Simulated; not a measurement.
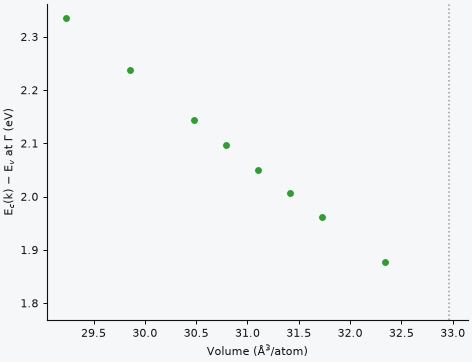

Lowest conduction level at Γ, counted from the valence-band top at Γ. One run is left out (dotted line).

System: Ca2AsI, space group R-3m, 4 atoms in the primitive cell. The cell is scaled at fixed shape and fractional positions. At 31.10 Å³/atom, a = 4.397 Å, c = 22.290 Å (hexagonal axes). Level of theory: PBEsol, all-electron LAPW, no spin polarisation, no spin-orbit coupling, 7×7×7 k mesh, Fermi-Dirac smearing of 0.03 eV.

| volume | Γ (eV) | pressure (GPa) |
| --- | --- | --- |
| 29.23 Å³/atom | 2.33 | 0.9 |
| 29.86 Å³/atom | 2.24 | 0.0 |
| 30.48 Å³/atom | 2.14 | −0.7 |
| 30.79 Å³/atom | 2.10 | −1.1 |
| 31.10 Å³/atom | 2.05 | −1.4 |
| 31.41 Å³/atom | 2.01 | −1.7 |
| 31.72 Å³/atom | 1.96 | −2.0 |
| 32.34 Å³/atom | 1.88 | −2.6 |

Fill in the row for 32.97 Å³/atom.

A fit through the other points against the logarithm of the volume gives 1.79 eV at Γ (a straight line). The run itself gives 1.80 eV, within 0.01 eV of the estimate.

What is the deformation potential dE/d ln V?

A straight line against ln V has a slope of −4.5 eV at Γ.

The smallest gap over all k points computed is 1.46, 1.48, 1.51, 1.52, 1.54, 1.55, 1.56, 1.58 and 1.60 eV in turn; it lies up to 0.88 eV under the lowest value plotted. Spin-orbit coupling is left out, which matters for I and As. LDA, GGA and most meta-GGA functionals understate gaps. A mesh with an odd division misses points of the zone boundary, where a smaller gap can lie.

Run times: 9 timed runs behind this (inputs of 4 atoms) took 37 to 74 s of wall time each (median 50 s), on one thread of Arm Neoverse V1 or Arm Neoverse V2. Launch command: `dft run input.yaml --threads 1 --pin off --max-ram 4096MiB --backend cpu --events-out ev --progress --plain --runs-dir out`. The hosts were shared with other jobs. The program was a development build.
